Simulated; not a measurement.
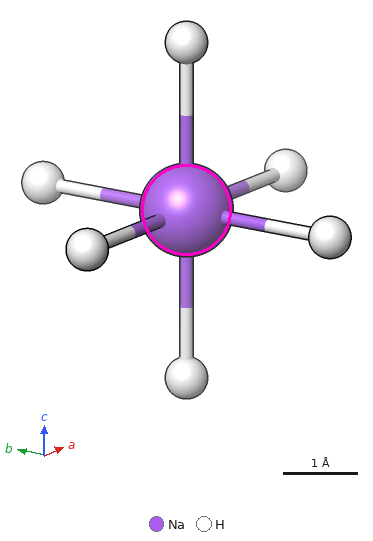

Perfect NaH. Style: ball-and-stick. Shown: the atoms within 3.3 Å of one point, from a free direction.

All numbers below come from DFT, PBE, plane-wave PAW, default files, scalar-relativistic. Set-up: plane-wave cutoff 420 eV; k-point mesh 3 × 3 × 3; occupations fermi dirac; smearing width 0.01 eV; no spin polarisation. A uniform background neutralises the charged cell. The axes drawn are those of the host's conventional cell.

A sodium atom is taken out (a vacancy) at the ringed place, in charge state −1. The supercell has 54 sites, and the atoms are relaxed at the host's cell.

Predict the relaxed surroundings of the defect.

Answer. Around the empty Na site the host had 6 H at 2.39 Å; after relaxation the nearest atoms are 6 H at 2.56 Å. Of the host's atoms, a hydrogen atom moves furthest from its site, by 0.17 Å. Relaxing the atoms from the host's sites lowers the energy by 0.42 eV.

The relaxed defect, seen from the same direction:

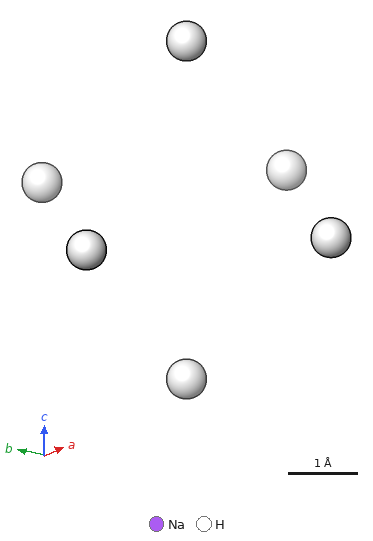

Limits of the set-up: the cell is charged, on a uniform background, and energies carry no finite-size correction.

The run behind this (53 atoms in its input) took 3 min on one thread of AMD EPYC 7R43 (Zen 3). Command: `dft run input.yaml --threads 1 --pin off --max-ram 3072MiB --backend cpu --events-out ev --progress --plain --runs-dir out`. The machine was shared, so the time is rough. The program was a development build.
